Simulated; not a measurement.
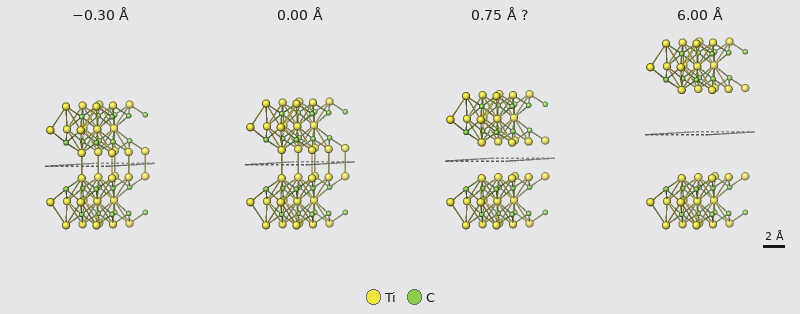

Energy scan for crystalline Ti3C2 (P6_3/mmc), in which the crystal is pulled apart rigidly along the normal of the (0 0 1) plane of the conventional cell, at a cut between a plane of Ti below and one of Ti above, 2.81 Å apart. One cut stands in each cell, which starts 15.0 Å high; nothing is relaxed, and the dashed outline marks the cut. A ball-and-stick model of the layers on both sides of the cut, seen from the side, nearly along the cut plane.

These are results of DFT PBEsol, scalar-relativistic, plane waves, PAW, not measurements. Settings: plane-wave cutoff 420 eV; k-point mesh 15 × 15 × 3; occupations gaussian; smearing width 0.15 eV; no spin polarisation. Energies (free energies at the smearing named) are counted from the relaxed crystal.

```json
{"opening (Å)": "−0.30", "ΔE per area (J/m²)": "0.306"}
{"opening (Å)": "−0.15", "ΔE per area (J/m²)": "0.072"}
{"opening (Å)": "0.00", "ΔE per area (J/m²)": "0.000"}
{"opening (Å)": "0.25", "ΔE per area (J/m²)": "0.146"}
{"opening (Å)": "0.50", "ΔE per area (J/m²)": "0.497"}
{"opening (Å)": "0.75", "ΔE per area (J/m²)": "?"}
{"opening (Å)": "1.00", "ΔE per area (J/m²)": "1.387"}
{"opening (Å)": "1.50", "ΔE per area (J/m²)": "2.192"}
{"opening (Å)": "2.00", "ΔE per area (J/m²)": "2.766"}
{"opening (Å)": "3.00", "ΔE per area (J/m²)": "3.281"}
{"opening (Å)": "4.50", "ΔE per area (J/m²)": "3.388"}
{"opening (Å)": "6.00", "ΔE per area (J/m²)": "3.394"}
```

One row is withheld. What is its energy?

A straight line between the two neighbours gives 0.942 J/m². A cubic through the four nearest rows (0.25, 0.50, 1.00, 1.50) gives, with Lagrange weights, (−0.2000)(0.146) + (0.7500)(0.497) + (0.5000)(1.387) + (−0.0500)(2.192) = 0.927 J/m². The calculation gives 0.935 J/m², so the cubic is 0.008 J/m² too low and the straight line 0.007 J/m² too high, as the curve bends upwards here.

The whole profile:

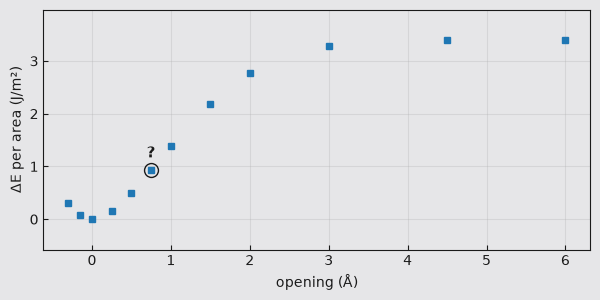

Timing: 12 of the runs behind this (PBEsol single point; inputs of 10 atoms) took 14 to 32 s of wall time each (median 23 s), on 2 threads of AMD EPYC 7R43 (Zen 3). Launch command: `dft run input.yaml --threads 2 --pin off --max-ram 5120MiB --backend cpu --events-out ev --progress --plain --runs-dir out`. The hosts were shared, so the times are rough. The program was a development build.
